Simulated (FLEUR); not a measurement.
# Energy of TiAl along an even scaling of the cell

System: TiAl (Pm-3m, 2 atoms in the cell).
Method: Kohn-Sham DFT of a periodic cell, LDA, all-electron, no spin polarisation (FLEUR MaX-R8.1 (later development tree)).

The 5 runs differ only in the geometry, by an even scaling of the cell at fixed fractional positions. The structure derives from a Materials Project entry.

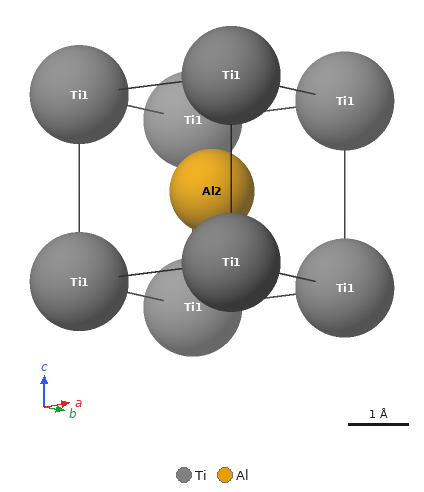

Figure 1. The structure of run 3 (spheres-only view of the cell of the calculation, seen at an oblique angle; atoms are numbered from 1 in the order of the input). An atom can appear more than once, as a periodic image.

## Input of run 3
```
<?xml version="1.0" encoding="UTF-8" standalone="no"?>
<fleurInput fleurInputVersion="0.39">
   <comment>
      TiAl                                                                                                
   </comment>
   <calculationSetup>
      <cutoffs Kmax="4.47" Gmax="13.9" GmaxXC="13.9" numbands="0"/>
      <scfLoop itmax="60" minDistance="0.00001" maxIterBroyd="15" imix="Anderson" alpha="0.05" precondParam="0.0" spinf="2.0" sdNocoIR="T"/>
      <coreElectrons ctail="T" frcor="F" kcrel="0" coretail_lmax="0"/>
      <xcFunctional name="vwn" relativisticCorrections="F"/>
      <magnetism jspins="1"/>
      <soc l_soc="F" theta="0.0" phi="0.0" spav="F"/>
      <expertModes spex="0" secvar="F"/>
      <geometryOptimization l_f="F" forcealpha="1.0" forcemix="BFGS" epsdisp="0.00001" epsforce="0.00001"/>
      <ldaU l_linMix="F" mixParam="0.05" spinf="1.0"/>
   </calculationSetup>
   <cell>
      <bzIntegration valenceElectrons="23.0" mode="hist" fermiSmearingEnergy="0.00183747">
         <kPointListSelection listName="default-1"/>
         <!-- k-points included here -->
         <xi:include xmlns:xi="http://www.w3.org/2001/XInclude" href="kpts.xml"> </xi:include>
      </bzIntegration>
      <!-- symmetry operations included here -->
      <xi:include xmlns:xi="http://www.w3.org/2001/XInclude" href="sym.xml"> </xi:include>
      <bulkLattice scale="1.0000000000">
         <bravaisMatrix>
            <row-1>    6.0075602925753735     0.0000000000000000     0.0000000000000000</row-1>
            <row-2>    0.0000000000000000     6.0075602925753735     0.0000000000000000</row-2>
            <row-3>    0.0000000000000000     0.0000000000000000     6.0075602925753735</row-3>
         </bravaisMatrix>
      </bulkLattice>
   </cell>
   <atomSpecies>
      <species name="Titanium (Ti)" element="Ti" atomicNumber="22">
         <mtSphere radius="2.48" gridPoints="847" logIncrement="0.014"/>
         <atomicCutoffs lmax="10" lnonsphr="10"/>
         <electronConfig flipSpins="F">
            <coreConfig>(1s1/2) (2s1/2) (2p1/2) (2p3/2)</coreConfig>
            <valenceConfig>(3s1/2) (3p1/2) (3p3/2) (4s1/2) (3d3/2) (3d5/2)</valenceConfig>
            <stateOccupation state="(3d3/2)" spinUp="0.400000" spinDown="0.400000"/>
            <stateOccupation state="(3d5/2)" spinUp="0.600000" spinDown="0.600000"/>
         </electronConfig>
         <energyParameters s="4" p="4" d="3" f="4"/>
         <lo type="SCLO" l="0" n="3" eDeriv="0"/>
         <lo type="SCLO" l="1" n="3" eDeriv="0"/>
         <lo type="SCLO" l="1" n="3" eDeriv="1"/>
         <lo type="SCLO" l="2" n="3" eDeriv="2"/>
         <lo type="SCLO" l="3" n="4" eDeriv="2"/>
      </species>
      <species name="Aluminum (Al)" element="Al" atomicNumber="13">
         <mtSphere radius="2.19" gridPoints="747" logIncrement="0.015"/>
         <atomicCutoffs lmax="9" lnonsphr="9"/>
         <electronConfig flipSpins="F">
            <coreConfig>(1s1/2)</coreConfig>
            <valenceConfig>(2s1/2) (2p1/2) (2p3/2) (3s1/2) (3p1/2) (3p3/2)</valenceConfig>
            <stateOccupation state="(3p1/2)" spinUp="0.166667" spinDown="0.166667"/>
            <stateOccupation state="(3p3/2)" spinUp="0.333333" spinDown="0.333333"/>
         </electronConfig>
         <energyParameters s="3" p="3" d="3" f="4"/>
         <lo type="SCLO" l="0" n="2" eDeriv="0"/>
         <lo type="SCLO" l="1" n="2" eDeriv="0"/>
         <lo type="SCLO" l="2" n="3" eDeriv="2"/>
         <lo type="SCLO" l="3" n="4" eDeriv="2"/>
      </species>
   </atomSpecies>
   <atomGroups>
      <atomGroup species="Titanium (Ti)">
         <relPos label="                   1">.0000000000 .0000000000 .0000000000</relPos>
         <force calculate="T" relaxXYZ="TTT"/>
      </atomGroup>
      <atomGroup species="Aluminum (Al)">
         <relPos label="                   2">1.000/2.000 1.000/2.000 1.000/2.000</relPos>
         <force calculate="T" relaxXYZ="TTT"/>
      </atomGroup>
   </atomGroups>
   <output dos="F" band="F" slice="F">
      <checks vchk="F" cdinf="F"/>
      <bandDOS minEnergy="-.5*Htr" maxEnergy="0.5*Htr" sigma="0.015" storeEVData="T"/>
      <vacuumDOS vacdos="F" integ="F" star="F" nstars="0" locx1="0.0" locy1="0.0" locx2="0.0" locy2="0.0" nstm="0" tworkf="0.0"/>
      <unfoldingBand unfoldBand="F" supercellX="1" supercellY="1" supercellZ="1"/>
      <plotting iplot="0" polar="F">
         <plot TwoD="T" vec1="  1.0  0.0  0.0" vec2="  0.0  1.0  0.0" vec3="  0.0  0.0  1.0" zero="  0.0  0.0  0.0" file="plot"/>
      </plotting>
      <chargeDensitySlicing numkpt="0" minEigenval="0.0" maxEigenval="0.0" nnne="0" pallst="F"/>
      <specialOutput eonly="F"/>
      <moessbauerParams electricFieldGradient="T" isomerShift="T" coreHyperfine="T" valenceHyperfine="T"/>
      <magneticCircularDichroism mcd="F" energyLo="-10.0" energyUp="0.0"/>
   </output>
  <!-- We include the file relax.xml here to enable relaxations (see documentation) -->
  <xi:include xmlns:xi="http://www.w3.org/2001/XInclude" href="relax.xml"> <xi:fallback/> </xi:include>
</fleurInput>
```

Command:
```bash
inpgen -f crystal.txt -profile fastHighL; fleur_MPI
```

Lattice vectors (Å) and fractional positions of run 3:
```
   3.179064    0.000000    0.000000
   0.000000    3.179064    0.000000
   0.000000    0.000000    3.179064
Ti  0.000000  0.000000  0.000000
Al  0.500000  0.500000  0.500000
```

Run 4 has the same physical settings and fractional positions; its lattice vectors (Å) are:
```
   3.220899    0.000000    0.000000
   0.000000    3.220899    0.000000
   0.000000    0.000000    3.220899
```

## Results, with one run withheld

| run | volume per atom (Å³) | free energy per atom, from the lowest run given (meV) |
| --- | --- | --- |
| 1 | 15.101 | 0.00 |
| 2 | 15.422 | 0.26 |
| 3 | 16.065 | 15.29 |
| 4 | 16.707 | ? |
| 5 | 17.028 | 67.36 |

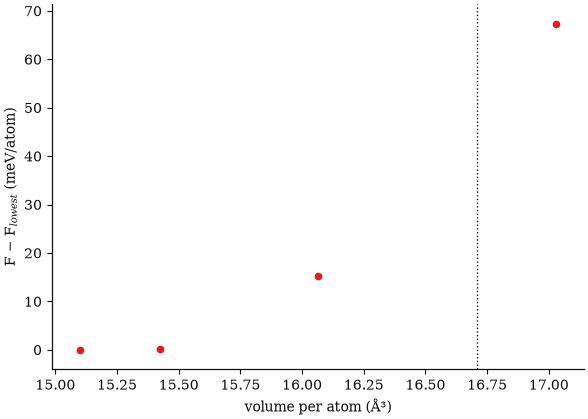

Figure 2. Free energy per atom of the runs given; the dotted line marks run 4.

Estimate the energy of run 4 from the others.

A quadratic polynomial in V^(−2/3) (the Birch–Murnaghan form), fitted to the 4 runs given, misses them by at most 0.01 meV per atom. With x = V^(−2/3) − 0.15831 Å⁻², it reads F = 9.021 − 4406.6 x + 5.0789e+05 x² (meV per atom). At run 4 it gives 46.59 meV per atom, and the run itself gives 46.60. The fit has its minimum at 15.245 Å³ per atom, where V d²F/dV² gives 126 GPa: the bulk modulus at this level, since symmetry fixes the shape and the positions.

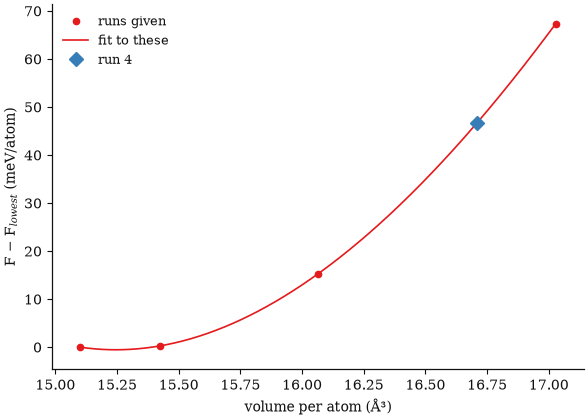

Figure 3. The fit and the withheld run.

## Output (run 4)
```
Welcome to FLEUR        (www.flapw.de)
      MaX-Release 8.1          (www.max-centre.eu)

 ========== k-point set info ==========
 Selected k-point list: default-1
 k-point list type: mesh
 8 x 8 x 8
 Number of k points: 35

 ------------Calculation Setup---------------------------
 Number of MPI-tasks      :            1
 Number of PE/node        :            1
 Number of OMP-threads    :            1
 Most efficient MPI parallelization for:
           1           5           7          35
 Additional eigenvalue parallelization possible
 Number of basis functions:          430
 Approximate size of matrices (H+S) per k-point:         0.003 GB
 --------------------------------------------------------

 Iteration:     1   Distance:       6.25388102 me/bohr^3

 Iteration:     2   Distance:       5.78432175 me/bohr^3

 Iteration:     3   Distance:       3.15707071 me/bohr^3

 Iteration:     4   Distance:       1.33448037 me/bohr^3

 Iteration:     5   Distance:       1.17296615 me/bohr^3

 Iteration:     6   Distance:       0.11352746 me/bohr^3

 Iteration:     7   Distance:       0.18424676 me/bohr^3

 Iteration:     8   Distance:       0.03239205 me/bohr^3

 Iteration:     9   Distance:       0.01262589 me/bohr^3

 Iteration:    10   Distance:       0.00493917 me/bohr^3

 Iteration:    11   Distance:       0.00060103 me/bohr^3

 Iteration:    12   Distance:       0.00019845 me/bohr^3

 Iteration:    13   Distance:       0.00000749 me/bohr^3

 ********************************************************************
 Run finished successfully
 Stop message:
   all done
 ********************************************************************
```

Timing: 5 timed runs behind this (LDA equation of state; inputs of 2 atoms) took 28 to 30 s of wall time each (median 28 s), on one thread of Arm Neoverse V2. The hosts were shared with other jobs.
